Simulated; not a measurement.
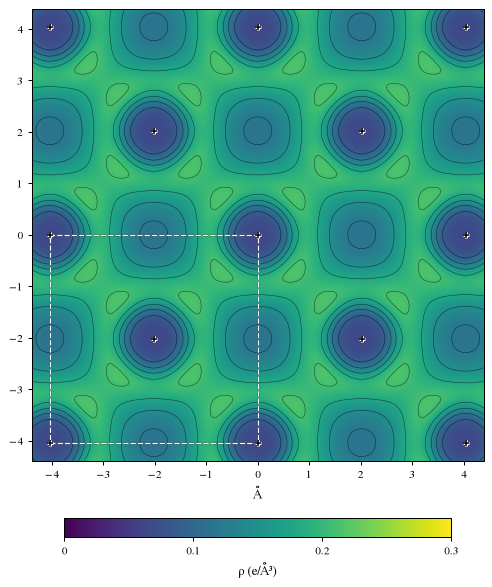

The valence electron density on a plane through atoms (crosses mark nuclei in the plane).

The calculation used an electronic-structure code, DFT PBE, scalar-relativistic, plane waves, PAW.

Candidates:
A. Al, a = 4.04 Å, b = 4.04 Å, c = 4.04 Å, α = 90.00°, β = 90.00°, γ = 90.00°. Space group Fm-3m; computed without spin polarisation.
B. Sr$_{15}$O$_{17}$ (cell charge +2, with a compensating background) (cell with a defect), a = 9.00 Å, b = 9.00 Å, c = 9.00 Å, α = 109.47°, β = 109.47°, γ = 109.47°. 
C. Zr$_{3}$H, a = 5.51 Å, b = 8.41 Å, c = 6.21 Å, α = 90.00°, β = 90.00°, γ = 90.00°. Space group Ibam; a cell that goes back to a database of computed crystals (as listed there, or changed since), not necessarily the ambient phase.

### Which candidate gave the map?

Candidate A: Al on the (100) plane of the conventional cell, which holds Al. Al–Al (2.86 Å): ρ is about 0.2 e/Å³ halfway.

Time and hardware: 3 timed runs behind this took 2.4 to 27 s of wall time each, on 2 to 4 threads of various Arm Neoverse and Intel Xeon processors. The hosts were shared with other jobs. The program was a development build.
